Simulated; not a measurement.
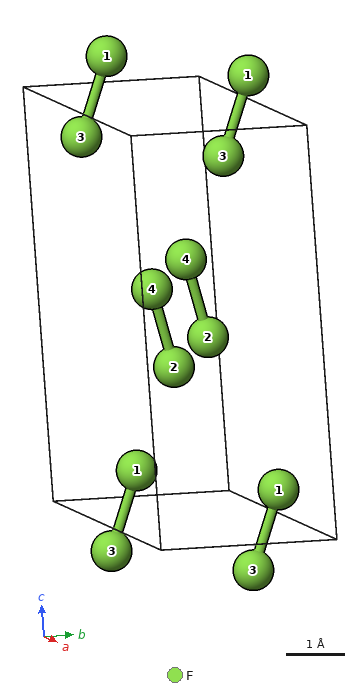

The starting point is a symmetric starting cell of F. Style: ball-and-stick. Shown: the conventional cell (2 times the calculation's cell), slightly off an axis. Lengths and directions refer to the drawn axes.

The calculation used DFT PBE, scalar-relativistic, plane waves, PAW. (plane-wave cutoff 420 eV; k-point mesh 10 × 10 × 4; occupations gaussian; smearing width 0.02 eV; no spin polarisation)

Now this is done to it. The cell is strained by +2.6 % roughly along [1 0 1], −4.7 % along [3 0 −1], −5.4 % along b (volume −7.5 %) and atoms are displaced by 0.06 Å relative to the cell: F3 0.06 Å along [1 1 −2]. No relaxation follows. The starting cell wasn't computed here and needn't be at equilibrium, so the pressure needn't be due to the change alone.

The input:
```yaml
crystal:
  lattice:
    - [2.6521275, -1.5512596, 0.0729025]
    - [2.6521275, 1.5512596, 0.0729025]
    - [-1.2914438163, 0.0, 7.1835178813]
  atoms:
    - { symbol: F, position: [0.968623867, 0.5952538245, 0.1069622457] }
    - { symbol: F, position: [0.4047461755, 0.031376133, 0.3930377543] }
    - { symbol: F, position: [0.031376133, 0.4047461755, 0.8930377543] }
    - { symbol: F, position: [0.5952538245, 0.968623867, 0.6069622457] }
basis:
  ecutwfc: 420
kpoints:
  mp_grid: { grid: [10, 10, 4] }
hamiltonian:
  xc: pbe
scf:
  occupations: { method: gaussian, width: 0.02 }
output:
  forces: true
  stress: true
  eigenvalues: true
  populations: true
```

Run as
```bash
dft run input.yaml --threads 1 --pin off --max-ram 1331MiB --backend cpu --events-out ev --progress --plain --runs-dir out
```

**Predict the response.**

The pressure is −8.7 GPa (not all of it need come from the change, since the unchanged cell can be under pressure at this level too). The principal stresses (compression positive) are 1.6 GPa along a, −0.4 GPa along b, −27.4 GPa along [1 0 3]. The largest forces, 3.3 eV/Å, act on F1, F2, F3 and F4; on F2 it points along [1 −2 3]. The forces mostly point back along the displacements (cosine −0.78). Some distances before and after: F–F 1.488 → 1.596 Å. The space group stays C2/c (No. 15).

Drawn alike, the variant:

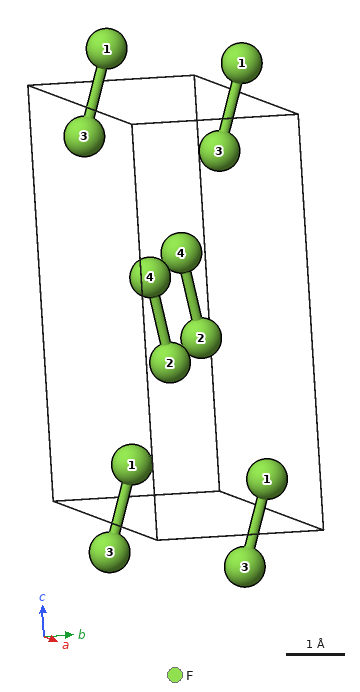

Time and hardware: the PBE single point behind this (4 atoms in its input) needed 3.4 s on one thread (processor not recorded). The program was a development build.
